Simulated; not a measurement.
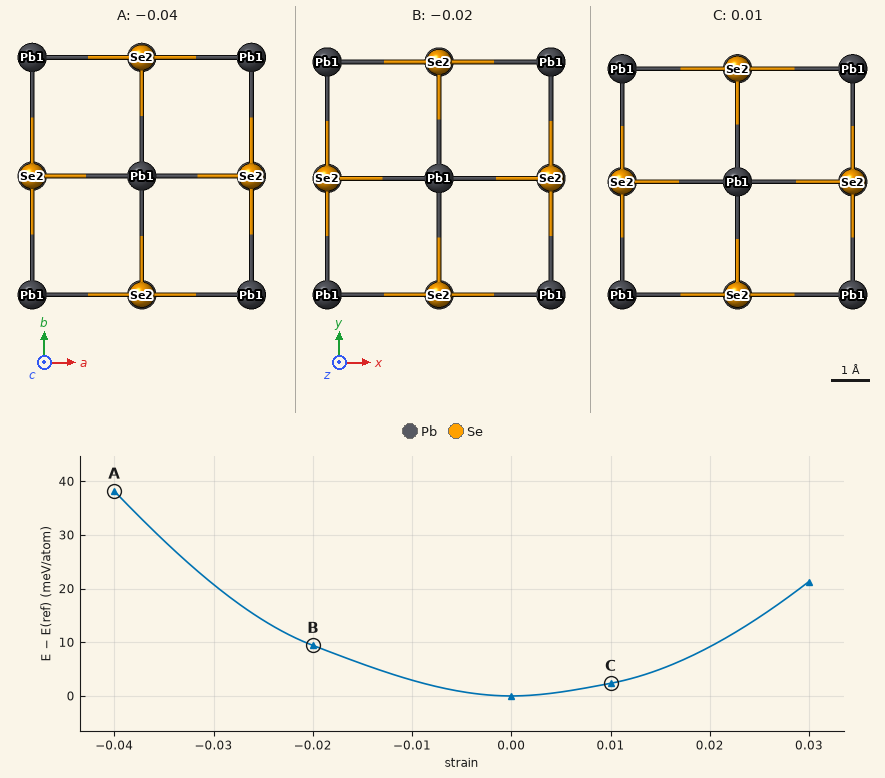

Solid PbSe (Fm-3m): the cell is strained along x and oppositely along y, with the atoms kept at their fractional coordinates. x, y and z are the Cartesian axes of the input. The lettered frames are marked on the plot. A ball-and-stick model of the conventional cell (4 times the calculation's cell), seen along the c axis. Lengths and directions refer to the drawn axes.

Theory: DFT r2SCAN, scalar-relativistic, plane waves, PAW. Settings: plane-wave cutoff 500 eV; k-point mesh 10 × 10 × 10; occupations gaussian; smearing width 0.05 eV; no spin polarisation. Energies (free energies at the smearing named) are counted from the cell as listed in its source, which wasn't relaxed.

### Describe the profile.

Of the computed points the lowest is at the strain 0.00, 0.0 meV/atom. At the ends of the scan the energy is 38.2 meV/atom (−0.04) and 21.3 meV/atom (0.03). The unrelaxed reference is under a pressure of 1.4 GPa. The distortion takes the space group from Fm-3m to Fmmm. At the strain −0.04 the cell of the drawing goes a 6.124 → 5.879 Å, b 6.124 → 6.369 Å.

Timing: 5 of the runs behind this (r2SCAN single point; inputs of 2 atoms) needed 9.7 to 12 s of wall time each (median 12 s), on one thread of Arm Neoverse V1 (where recorded). Some hosts were shared, so the times are rough. The program was a development build.
